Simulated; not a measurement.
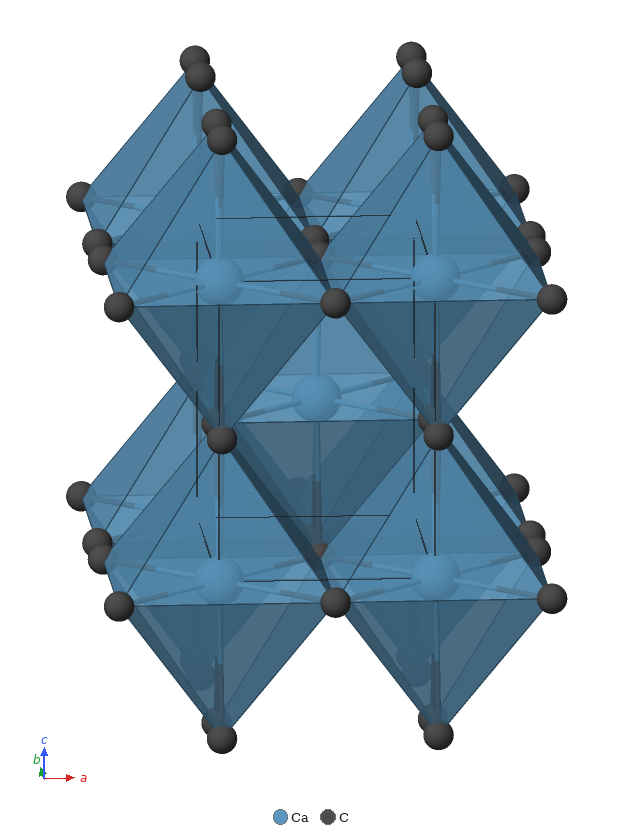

We look at a polyhedral model of the crystal from a general direction. The lines enclose the conventional unit cell; boundary atoms appear with their images. Some atoms of the next cells are drawn as well. Cell: a = 3.841 Å, b = 4.926 Å, c = 5.437 Å, α = 90.00°, β = 90.00°, γ = 90.00°.

What structure is drawn here?

Formula: CaC2. It belongs to space group Immm (No. 71) and has a body-centred orthorhombic lattice. In the cell are 2 Ca, 4 C, which makes 2 formula units. Around each Ca lie eight C at about 2.7 to 2.8 Å. C bonds to four Ca and one C (about 2.7 to 2.8 Å to Ca, 1.3 Å to C). The bonds build a three-dimensional framework.

The structure was taken from a structure listed in the Materials Project. Earlier steps of the study may have refined or changed the cell and positions. It was the input of a calculation with the program.

Cost: the run behind this (3 atoms in its input, 3 SCF iterations) needed 8.5 s on one thread (processor not recorded). The program was a development build.
